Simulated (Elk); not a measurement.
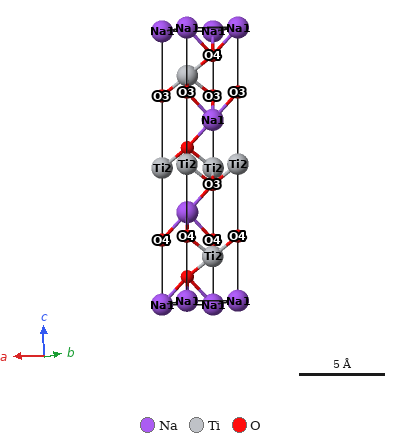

The structure as given in the input (ball-and-stick view of the cell 3 times as large as that of the calculation, set on its symmetry axes, seen at an oblique angle; atoms are numbered from 1 in the order of the input). An atom can appear more than once, as a periodic image. Near neighbours in the periodic cell (some may lie outside the picture): Na has 6 O at 2.35 Å; Ti has 6 O at 2.07 Å; O has 3 Na at 2.35 Å and 3 Ti at 2.07 Å.

# Single-point calculation, with input and output: NaTiO₂

The run: single-point calculation of NaTiO₂ (R-3m, 4 atoms in the cell). Method and program: DFT, PBE, all-electron APW+lo, Dirac cores, scalar-relativistic bands, spin-polarised (Elk 11.2.3 (patched build)).

The structure derives from a Materials Project entry. It belongs to a series of runs on one base structure; here: magnetic structure factors without spin-orbit coupling, Elk.

## Standard output
```
┌─────────────────────────────────┐
│ Elk code version 11.2.3 started │
└─────────────────────────────────┘

Info(readinput): the functional depends on the density's gradient
 twice the muffin-tin radial points are taken where nrmtscf is not given

┌──────────────────┐
│ Current task : 0 │
└──────────────────┘

Info(gndstate): no moment of its own; a second start begins; STATE.OUT holds the state before

Info(gndstate): the second start gave no lower state; one of another order, or behind a
 stronger field, isn't excluded

┌────────────────────┐
│ Current task : 195 │
└────────────────────┘

Info(sfacrho): density structure factors written to SFACRHO.OUT

 Energy window :   -1100000.000       1100000.000

┌────────────────────┐
│ Current task : 196 │
└────────────────────┘

Info(sfacmag): magnetic structure factors written to SFACMAG_j.OUT
 for magnetic components j =  1
 (this corresponds to the z-component of the magnetisation)

 Energy window :   -1100000.000       1100000.000

┌──────────────────┐
│ Elk code stopped │
└──────────────────┘
```

## INFO.OUT (set-up, first and last loops)
```
┌─────────────────────────┐
│ Elk code version 11.2.3 │
└─────────────────────────┘

All units are atomic (Hartree, Bohr, etc.)

┌─────────────────────────────────────────────────┐
│ Ground-state run starting from atomic densities │
└─────────────────────────────────────────────────┘

Lattice vectors :
   2.847045222       1.643742325       10.20271731
  -2.847045222       1.643742325       10.20271731
   0.000000000      -3.287484651       10.20271731

Reciprocal lattice vectors :
   1.103457237      0.6370813326      0.2052781665
  -1.103457237      0.6370813326      0.2052781665
 -0.2024843848E-16  -1.274162665      0.2052781665

Unit cell volume      :    286.4805935
Brillouin zone volume :   0.8658534612

Muffin-tin inner radius fraction :   0.1000000000E-01

Nuclei treated as point charges

Species : 1 (Na)
 parameters loaded from : Na.in
 name : sodium
 nuclear charge    :   -11.00000000
 electronic charge :    11.00000000
 atomic mass :    41907.78703
 muffin-tin radius :    1.880000000
 number of radial points in muffin-tin :    597
 inner part over the whole radius :   0.9673776983E-02
 number on inner part of muffin-tin    :    417
 approximate nuclear radius :   0.5574345702E-04
 number of mesh points to nuclear radius :    192
 atomic positions (lattice), magnetic fields (Cartesian) :
  1 :   0.00000000  0.00000000  0.00000000    0.00000000  0.00000000  0.00000000

Species : 2 (Ti)
 parameters loaded from : Ti.in
 name : titanium
 nuclear charge    :   -22.00000000
 electronic charge :    22.00000000
 atomic mass :    87256.20317
 muffin-tin radius :    2.050000000
 number of radial points in muffin-tin :    749
 inner part over the whole radius :   0.9614645212E-02
 number on inner part of muffin-tin    :    529
 approximate nuclear radius :   0.6805665174E-04
 number of mesh points to nuclear radius :    260
 atomic positions (lattice), magnetic fields (Cartesian) :
  1 :   0.50000000  0.50000000  0.50000000    0.00000000  0.00000000 -0.50000000

Species : 3 (O)
 parameters loaded from : O.in
 name : oxygen
 nuclear charge    :   -8.000000000
 electronic charge :    8.000000000
 atomic mass :    29165.12205
 muffin-tin radius :    1.530000000
 number of radial points in muffin-tin :    449
 inner part over the whole radius :   0.9230378597E-02
 number on inner part of muffin-tin    :    309
 approximate nuclear radius :   0.5115538663E-04
 number of mesh points to nuclear radius :    141
 atomic positions (lattice), magnetic fields (Cartesian) :
  1 :  -0.23619639 -0.23619639 -0.23619639    0.00000000  0.00000000  0.00000000
  2 :   0.23619639  0.23619639  0.23619639    0.00000000  0.00000000  0.00000000

Total number of atoms per unit cell :    4
Total muffin-tin volume :    93.92503751
 ratio of muffin-tin to unit cell volume :   0.3278582900

Spin treatment :
 spin-polarised
 global magnetic field (Cartesian) :    0.000000000       0.000000000       0.000000000
 collinear magnetisation in z-direction

Number of Bravais lattice symmetries :   12
Number of crystal symmetries         :   12
Crystal has inversion symmetry
Real symmetric eigensolver will be used

k-point grid :      9     9     9
k-point offset :    0.000000000       0.000000000       0.000000000
k-point set is reduced with full crystal symmetry group
Total number of k-points :       85

Muffin-tin radius times maximum |G+k| :    7.500000000
 using average radius
Maximum |G+k| for APW functions       :    4.291845494
Maximum (1/2)|G+k|²                   :    9.209968870
Maximum |G| for potential and density :    14.00000000
Constant for pseudocharge density :    7
 order of it for each species :   14  14  14
 order of it for pair densities of each species (exact exchange by exxq0 0: 15) :   13  14   8
Radial integration step length :    4

G-vector grid sizes :     48    48    48
Number of G-vectors :    13221

Maximum angular momentum used for
 APW functions            :    9
 outer part of muffin-tin :    7
 inner part of muffin-tin :    2

Total nuclear charge    :   -49.00000000
Total core charge       :    16.00000000
Total valence charge    :    33.00000000
Total excess charge     :    0.000000000
Total electronic charge :    49.00000000

Effective Wigner radius, rₛ :    1.117558260

Number of empty states         :     56
Total number of valence states :    146
Total number of core states    :     16

Third-order local-orbitals added for an l without core states : T
Total number of local-orbitals :     55

Exchange-correlation functional :     20     0     0
 Perdew-Burke-Ernzerhof, Phys. Rev. Lett. 77, 3865 (1996)
 gradient requirement :    1
 generalised gradient approximation (GGA)

Smearing type :    3
 Fermi-Dirac
Smearing width :   0.1102500000E-02
Effective electronic temperature (K) :    348.1419648

Mixing type :    3
 Broyden mixing, J. Phys. A: Math. Gen. 17, L317 (1984)

Kohn-Sham potential initialised from atomic data

┌──────────────────────────────┐
│ Self-consistent loop started │
└──────────────────────────────┘

┌─────────────────┐
│ Loop number : 1 │
└─────────────────┘

Energies :
 Fermi                       :     0.21627028866221
 sum of occupied eigenvalues :     -660.48185690397
 electron kinetic            :      1175.4401597659
 core electron kinetic       :      1022.8607956258
 Coulomb                     :     -2268.8937016559
 Coulomb potential           :     -1736.9191392845
 nuclear-nuclear             :     -217.01210180672
 electron-nuclear            :     -2373.1369731491
 Hartree                     :      321.25537329997
 Madelung                    :     -1400.4341320137
 xc potential                :     -98.972471931535
 xc effective B-field        :    -0.16573452933748E-01
 external B-field            :      0.0000000000000
 exchange                    :     -72.228183499019
 correlation                 :     -1.8985494940281
 electron entropic           :    -0.10061428317254E-03
 total energy                :     -1167.5803754973
 (external B-field energy excluded from total)

Charges :
 core                        :    16.00000000
 valence                     :    33.00000000
 interstitial                :    5.075754953
 muffin-tins (core leakage)
  species : 1 (Na)
   atom 1                    :    9.860825059     ( -0.3234078529E-06)
  species : 2 (Ti)
   atom 1                    :    19.12093847     ( -0.6959267242E-06)
  species : 3 (O)
   atom 1                    :    7.471240761     ( -0.6622913751E-06)
   atom 2                    :    7.471240761     ( -0.6622913751E-06)
 total in muffin-tins        :    43.92424505
 total calculated charge     :    48.99916057
 total charge                :    49.00000000
 error                       :   0.8394319064E-03

Moments :
 interstitial                :   0.2514869252
 muffin-tins
  species : 1 (Na)
   atom 1                    :   0.8147779685E-03
  species : 2 (Ti)
   atom 1                    :   0.6889367301
  species : 3 (O)
   atom 1                    :   0.7506397394E-02
   atom 2                    :   0.7506397394E-02
 total in muffin-tins        :   0.7047643029
 total moment                :   0.9562512281

┌─────────────────┐
│ Loop number : 2 │
└─────────────────┘

Energies :
 Fermi                       :     0.21602252367900
 sum of occupied eigenvalues :     -660.44608780590
 electron kinetic            :      1175.0311906691
 core electron kinetic       :      1022.6749708373
 Coulomb                     :     -2268.8865053093
 Coulomb potential           :     -1736.8727958855
 nuclear-nuclear             :     -217.01210180672
 electron-nuclear            :     -2373.1681577703
 Hartree                     :      321.29375426771
 Madelung                    :     -1400.4501073666
 xc potential                :     -98.576815299856
 xc effective B-field        :    -0.16751957663087E-01
 external B-field            :      0.0000000000000
 exchange                    :     -72.218341073737
 correlation                 :     -1.8988312768678
 electron entropic           :    -0.10426906991909E-03
 total energy                :     -1167.9725912599
 (external B-field energy excluded from total)

Charges :
 core                        :    16.00000000
 valence                     :    33.00000000
 interstitial                :    5.088977047
 muffin-tins (core leakage)
  species : 1 (Na)
   atom 1                    :    9.861684248     ( -0.3234078583E-06)
  species : 2 (Ti)
   atom 1                    :    19.13463684     ( -0.6959702006E-06)
  species : 3 (O)
   atom 1                    :    7.457350931     ( -0.6619402897E-06)
   atom 2                    :    7.457350931     ( -0.6619402897E-06)
 total in muffin-tins        :    43.91102295
 total calculated charge     :    48.99916121
 total charge                :    49.00000000
 error                       :   0.8387934060E-03

Moments :
 interstitial                :   0.2510987505
 muffin-tins
  species : 1 (Na)
   atom 1                    :   0.8026620535E-03
  species : 2 (Ti)
   atom 1                    :   0.6948089549
  species : 3 (O)
   atom 1                    :   0.7217293622E-02
   atom 2                    :   0.7217293622E-02
 total in muffin-tins        :   0.7100462042
 total moment                :   0.9611449547

RMS change in Kohn-Sham potential (target) :    1.760722532     (  0.1000000000E-05)
Absolute change in total energy (target)   :   0.3922157626     (  0.1000000000E-04)

[... loops left out ...]

┌──────────────────┐
│ Loop number : 72 │
└──────────────────┘

Energies :
 Fermi                       :     0.30903885704427
 sum of occupied eigenvalues :     -655.35676998701
 electron kinetic            :      1174.9695219647
 core electron kinetic       :      1022.6110828180
 Coulomb                     :     -2268.1647714203
 Coulomb potential           :     -1734.9628766867
 nuclear-nuclear             :     -217.01210180672
 electron-nuclear            :     -2373.5872247722
 Hartree                     :      322.43455515857
 Madelung                    :     -1400.6833330770
 xc potential                :     -95.363415264238
 xc effective B-field        :    -0.62372146261965E-09
 external B-field            :      0.0000000000000
 exchange                    :     -71.869465109961
 correlation                 :     -1.9119124511374
 electron entropic           :    -0.20500350910664E-03
 total energy                :     -1166.9768320203
 (external B-field energy excluded from total)

Charges :
 core                        :    16.00000000
 valence                     :    33.00000000
 interstitial                :    5.543811826
 muffin-tins (core leakage)
  species : 1 (Na)
   atom 1                    :    9.907190218     ( -0.3234079413E-06)
  species : 2 (Ti)
   atom 1                    :    19.61878484     ( -0.6968947570E-06)
  species : 3 (O)
   atom 1                    :    6.965106558     ( -0.6552968754E-06)
   atom 2                    :    6.965106558     ( -0.6552968754E-06)
 total in muffin-tins        :    43.45618817
 total calculated charge     :    48.99919130
 total charge                :    49.00000000
 error                       :   0.8086972058E-03

Moments :
 interstitial                :  -0.4322990397E-04
 muffin-tins
  species : 1 (Na)
   atom 1                    :  -0.1354292723E-06
  species : 2 (Ti)
   atom 1                    :  -0.1358742540E-03
  species : 3 (O)
   atom 1                    :   0.7912806569E-07
   atom 2                    :   0.7912806569E-07
 total in muffin-tins        :  -0.1358514271E-03
 total moment                :  -0.1790813311E-03

RMS change in Kohn-Sham potential (target) :   0.1595379850E-06 (  0.1000000000E-05)
Absolute change in total energy (target)   :   0.3059681148E-06 (  0.1000000000E-04)

Convergence targets achieved

┌──────────────────┐
│ Loop number : 73 │
└──────────────────┘

Energies :
 Fermi                       :     0.30903885696006
 sum of occupied eigenvalues :     -655.35676998782
 electron kinetic            :      1174.9695219704
 core electron kinetic       :      1022.6110828192
 Coulomb                     :     -2268.1647714187
 Coulomb potential           :     -1734.9628766885
 nuclear-nuclear             :     -217.01210180672
 electron-nuclear            :     -2373.5872247672
 Hartree                     :      322.43455515517
 Madelung                    :     -1400.6833330745
 xc potential                :     -95.363415268913
 xc effective B-field        :    -0.62189541017326E-09
 external B-field            :      0.0000000000000
 exchange                    :     -71.869465109980
 correlation                 :     -1.9119124511364
 electron entropic           :    -0.20500350853824E-03
 total energy                :     -1166.9768320130
 (external B-field energy excluded from total)

Charges :
 core                        :    16.00000000
 valence                     :    33.00000000
 interstitial                :    5.543811825
 muffin-tins (core leakage)
  species : 1 (Na)
   atom 1                    :    9.907190218     ( -0.3234079315E-06)
  species : 2 (Ti)
   atom 1                    :    19.61878484     ( -0.6968943485E-06)
  species : 3 (O)
   atom 1                    :    6.965106559     ( -0.6552972733E-06)
   atom 2                    :    6.965106559     ( -0.6552972733E-06)
 total in muffin-tins        :    43.45618817
 total calculated charge     :    48.99919130
 total charge                :    49.00000000
 error                       :   0.8086972061E-03

Moments :
 interstitial                :  -0.4316800125E-04
 muffin-tins
  species : 1 (Na)
   atom 1                    :  -0.1352265702E-06
  species : 2 (Ti)
   atom 1                    :  -0.1356718251E-03
  species : 3 (O)
   atom 1                    :   0.7762052515E-07
   atom 2                    :   0.7762052515E-07
 total in muffin-tins        :  -0.1356518106E-03
 total moment                :  -0.1788198119E-03

┌──────────────────────────────┐
│ Self-consistent loop stopped │
└──────────────────────────────┘

Wrote STATE.OUT
```

## File SYMCRYS.OUT
```
(translation vectors and rotation matrices are in lattice coordinates)

  12 : nsymcrys

Crystal symmetry :    1
 spatial translation :
   0.000000000       0.000000000       0.000000000
 spatial rotation :
   1   0   0
   0   1   0
   0   0   1
 global spin rotation :
   1   0   0
   0   1   0
   0   0   1

Crystal symmetry :    2
 spatial translation :
   0.000000000       0.000000000       0.000000000
 spatial rotation :
  -1   0   0
   0  -1   0
   0   0  -1
 global spin rotation :
   1   0   0
   0   1   0
   0   0   1

Crystal symmetry :    3
 spatial translation :
   0.000000000       0.000000000       0.000000000
 spatial rotation :
   0  -1   0
  -1   0   0
   0   0  -1
 global spin rotation :
   1   0   0
   0   1   0
   0   0   1

Crystal symmetry :    4
 spatial translation :
   0.000000000       0.000000000       0.000000000
 spatial rotation :
   0  -1   0
   0   0  -1
  -1   0   0
 global spin rotation :
   1   0   0
   0   1   0
   0   0   1

Crystal symmetry :    5
 spatial translation :
   0.000000000       0.000000000       0.000000000
 spatial rotation :
   0   0  -1
  -1   0   0
   0  -1   0
 global spin rotation :
   1   0   0
   0   1   0
   0   0   1

Crystal symmetry :    6
 spatial translation :
   0.000000000       0.000000000       0.000000000
 spatial rotation :
   0   0  -1
   0  -1   0
  -1   0   0
 global spin rotation :
   1   0   0
   0   1   0
   0   0   1

Crystal symmetry :    7
 spatial translation :
   0.000000000       0.000000000       0.000000000
 spatial rotation :
   0   0   1
   0   1   0
   1   0   0
 global spin rotation :
   1   0   0
   0   1   0
   0   0   1

Crystal symmetry :    8
 spatial translation :
   0.000000000       0.000000000       0.000000000
 spatial rotation :
   0   0   1
   1   0   0
   0   1   0
 global spin rotation :
   1   0   0
   0   1   0
   0   0   1

Crystal symmetry :    9
 spatial translation :
   0.000000000       0.000000000       0.000000000
 spatial rotation :
   0   1   0
   0   0   1
   1   0   0
 global spin rotation :
   1   0   0
   0   1   0
   0   0   1

Crystal symmetry :   10
 spatial translation :
   0.000000000       0.000000000       0.000000000
 spatial rotation :
   0   1   0
   1   0   0
   0   0   1
 global spin rotation :
   1   0   0
   0   1   0
   0   0   1

Crystal symmetry :   11
 spatial translation :
   0.000000000       0.000000000       0.000000000
 spatial rotation :
   1   0   0
   0   0   1
   0   1   0
 global spin rotation :
   1   0   0
   0   1   0
   0   0   1

Crystal symmetry :   12
 spatial translation :
   0.000000000       0.000000000       0.000000000
 spatial rotation :
  -1   0   0
   0   0  -1
   0  -1   0
 global spin rotation :
   1   0   0
   0   1   0
   0   0   1
```

## File EVALCORE.OUT
```
Species :    1 (Na), atom :    1
 n =  1, l =  0, k =  1 :   -37.51751487

Species :    2 (Ti), atom :    1
 n =  1, l =  0, k =  1 :   -178.4279385
 n =  2, l =  0, k =  1 :   -19.26868951
 n =  2, l =  1, k =  1 :   -16.00325562
 n =  2, l =  1, k =  2 :   -15.79118943

Species :    3 (O), atom :    1
 n =  1, l =  0, k =  1 :   -18.33591347

Species :    3 (O), atom :    2
 n =  1, l =  0, k =  1 :   -18.33591347
```

This output came from the following input.

## The input (elk.in)
```
tasks
  0
  195
  196

xctype
  20

rgkmax
  7.5

gmaxvr
  14.0

lmaxapw
  9

lmaxo
  7

lmaxi
  2

nrmtscf
  1.5

nempty
  14

epspot
  1e-06

epsengy
  1e-05

maxscl
  160

lradstp
  4

swidth
  0.0011025

hmaxvr
  7.0

reducebf
  0.5

spinpol
  .true.

sppath
  './'

avec
  2.84704522222 1.64374232544 10.20271731012
  -2.84704522222 1.64374232544 10.20271731012
  0.00000000000 -3.28748465090 10.20271731012

atoms
  3
  'Na.in'
  1
  0.000000000000 0.000000000000 0.000000000000   0.00000 0.00000 0.00000
  'Ti.in'
  1
  0.500000000000 0.500000000000 0.500000000000   0.00000 0.00000 -0.50000
  'O.in'
  2
  0.763803610000 0.763803610000 0.763803610000   0.00000 0.00000 0.00000
  0.236196390000 0.236196390000 0.236196390000   0.00000 0.00000 0.00000

ngridk
  9 9 9
```

Launched with:
```bash
OMP_NUM_THREADS=2 elk
```

## Results in brief

| quantity | value |
| --- | --- |
| outcome | converged |
| space group (tolerance 0.01 Å) | R-3m (166) |
| total energy | −1166.976832 hartree |
| Fermi energy | 0.309039 hartree |
| hardware | 2 threads of Arm Neoverse V2, 24 GiB of memory available, shared host |
| wall time | 14 min (CPU time 27 min) |
| peak memory | 0.2 GiB |

## Remarks

The electronic state found may not be the lowest one.
